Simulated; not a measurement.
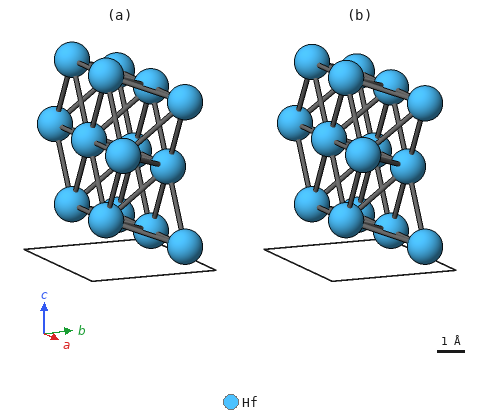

The structure of a slab of composition Hf (cut from the P6_3/mmc phase) before (left) and after (right) a constrained relaxation, at one scale.

The picture is a ball-and-stick view of the cell of the calculation, outlined in the plane, without the vacuum, seen slightly off an axis.

Case: clean slab, lower planes held. The slab is the (1 0 0) face of Hf. 6 atoms are held fixed.

All numbers below come from DFT PBE+D3(BJ), scalar-relativistic, plane waves, PAW. (plane-wave cutoff 420 eV; k-point mesh 3 × 4 × 1; occupations gaussian; smearing width 0.1 eV; no spin polarisation; dipole correction; atoms relaxed in a fixed cell; force threshold 0.03 eV/Å; at most 70 steps)

Summarise the run.

The energy falls by 61.6 meV per cell of the calculation in 1 accepted move (2 points after the start). The largest force component left free by the constraints goes from 0.46 to 0.011 eV/Å. The line search rejected the trial step at point 1 of the run, counted from 0. The largest moves, 0.087 Å, are those of Hf atoms. The cell doesn't change. Among the contacts that change: Hf–Hf 3.170 → 3.068 Å, Hf–Hf 3.106 → 3.063 Å, Hf–Hf 3.170 → 3.133 Å, Hf–Hf 3.170 → 3.198 Å.

Run time: a run of the PBE+D3(BJ) relaxation behind this (12 atoms in its input) took 2 min of wall time on 4 threads of Arm Neoverse V1, with a peak memory of 2.7 GiB. The command was `dft run input.yaml --threads 4 --pin off --max-ram 10240MiB --backend cpu --events-out ev --progress --plain --runs-dir out`. The host was shared, and the program was a development build.
